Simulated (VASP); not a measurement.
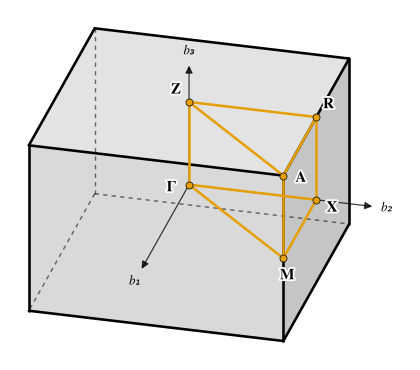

The first Brillouin zone and its special points. Crystal: InGaAs2, a cell listed in the Materials Project, as set up for an electronic-structure calculation. The drawing is computed from the coordinates (standard cell, symmetry found to 0.002 Å).

Space group P-4m2 (No. 115); a = 4.225 Å, b = 4.225 Å, c = 5.962 Å, α = 90.00°, β = 90.00°, γ = 90.00°.

Labels and path follow the convention of Hinuma et al. (2017), as computed by seekpath; the arrows show the directions of the reciprocal primitive vectors b₁, b₂, b₃, in which coordinates are given; lengths include the factor 2π.

List the special points with their coordinates and distances from Γ.

Answer.
| point | k₁ | k₂ | k₃ | length of k (1/Å) |
| --- | --- | --- | --- | --- |
| Γ | 0 | 0 | 0 | 0.000 |
| Z | 0 | 0 | 1/2 | 0.527 |
| M | 1/2 | 1/2 | 0 | 1.052 |
| A | 1/2 | 1/2 | 1/2 | 1.176 |
| R | 0 | 1/2 | 1/2 | 0.911 |
| X | 0 | 1/2 | 0 | 0.744 |

What is the zone's volume?

Answer. (2π)³ over the primitive cell's volume of 106.43 Å³: 2.33 Å⁻³.

The PBEsol single point behind this (4 atoms in its input) took 29 s of wall time on one MPI rank of Intel Xeon 6975P-C (Granite Rapids). Launch command: `mpirun -np 1 vasp_std > vasp.out`. The host was shared with other jobs, which can slow a run.
